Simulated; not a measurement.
The coordinates of a crystal:

```
Zr
1.0
     3.23279    0.00000    0.00000
    -1.61639    2.79968    0.00000
     0.00000    0.00000    5.16912
Zr
2
Cartesian
  0.0000 1.8665 1.2923
  1.6164 0.9332 3.8768
```

What crystal do these data define?

The element is zirconium. The atoms follow space group P6_3/mmc (No. 194); the Bravais lattice is primitive hexagonal. Structure type: hexagonal close-packed (Mg type). The cell holds two atoms. Around each Zr lie twelve Zr in an anticuboctahedral arrangement at 3.19 to 3.23 Å. The bonds build a three-dimensional framework.

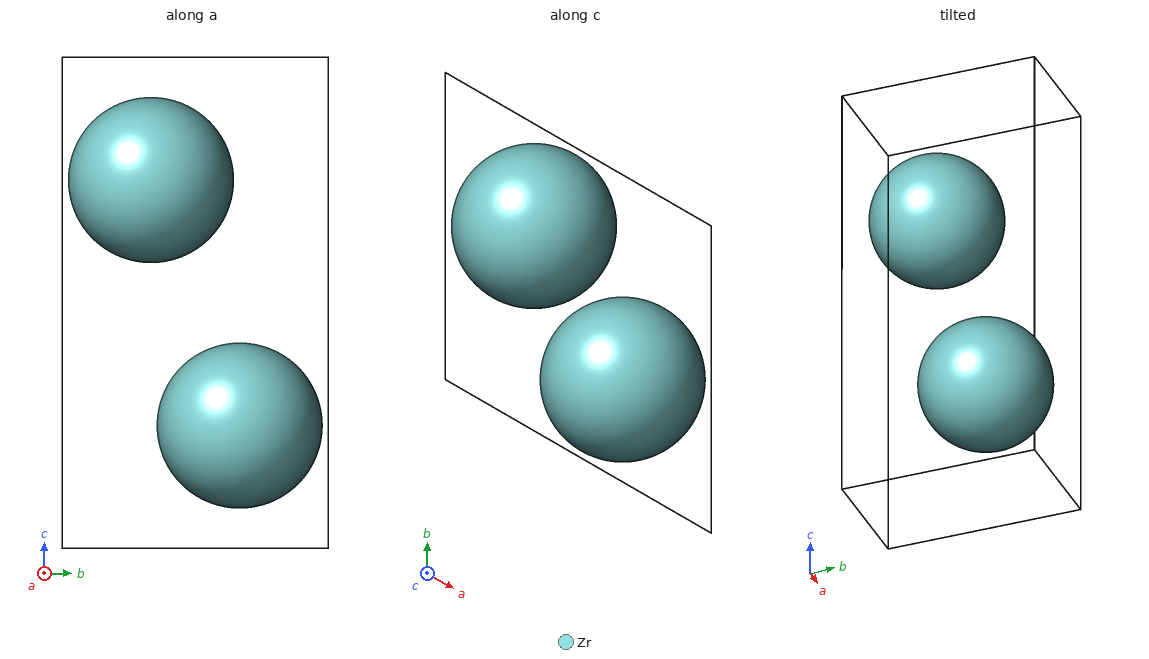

The figure gives a spheres-only picture of the atoms, viewed along the a axis, along the c axis and slightly off an axis. The conventional unit cell is outlined; an atom on or near a face, edge or corner is repeated at each equivalent position.

The initial geometry was a structure based on an entry of the Crystallography Open Database. The final geometry of a relaxation with DFT PBE, scalar-relativistic, plane waves, PAW is shown.

Timing: a run of the PBE cell relaxation behind this (2 atoms in its input) took 11 s on 2 threads of Arm Neoverse V1, with a peak memory of 0.39 GiB. Launch command: `dft run input.yaml --threads 2 --pin off --max-ram 5120MiB --backend cpu --events-out ev --progress --plain --runs-dir out`. The host was shared, and the program was a development build.
